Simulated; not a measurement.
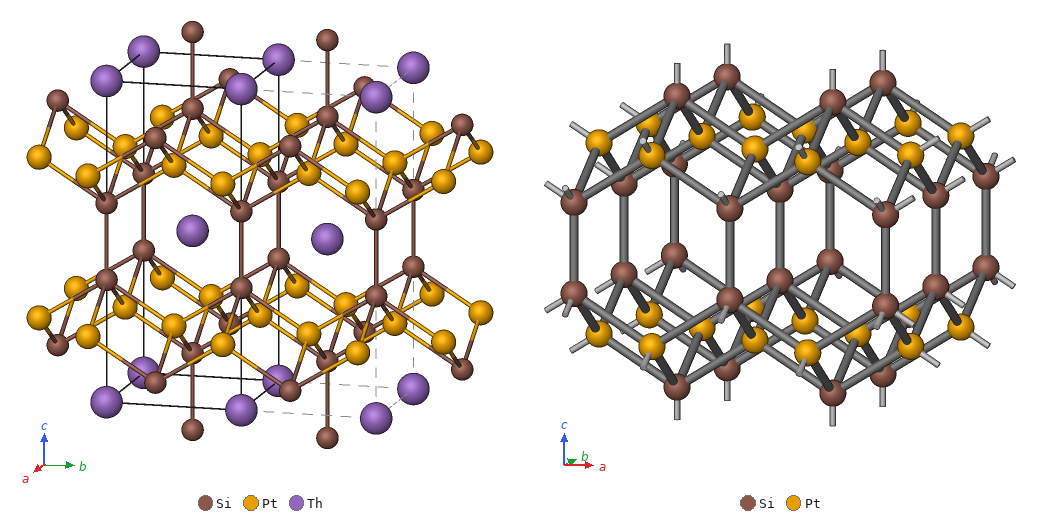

Left: the structure. Right: its underlying net. Nodes are coloured by element. Short stubs are edges that leave the cut-out.

ThSi2Pt2 (space group I4/mmm, No. 139): coordinates from a relaxation with DFT, PAW plane waves, pbesol.

Bonds are taken as Pt–Si below 2.8 Å and Si–Si below 2.7 Å; Th is left out of the net, as the electropositive filling of the structure. The graph is simplified in the usual way: terminal and isolated atoms are pruned, two-connected atoms become edges.

The result is a binodal (4,5)-connected, three-periodic net: Pt is a 4-connected node; Si is a 5-connected node, in the ratio 1:1. It is the tcs net, known from the Cr-Si framework of the ThCr2Si2 type with its Si-Si bonds. It is a single net, without interpenetration.

| node | links | point symbol | coordination sequence |
| --- | --- | --- | --- |
| Pt | 4 | 4^4.6^2 | 4 12 26 40 64 98 120 160 218 244 |
| Si | 5 | 4^4.6^6 | 5 12 24 44 65 90 129 164 200 260 |

Cost: the run behind this (5 atoms in its input) took 41 s (wall time) on 2 threads of Arm Neoverse V2, with a peak memory of 0.47 GiB. The host was shared, so the time is rough. The program was a development build.
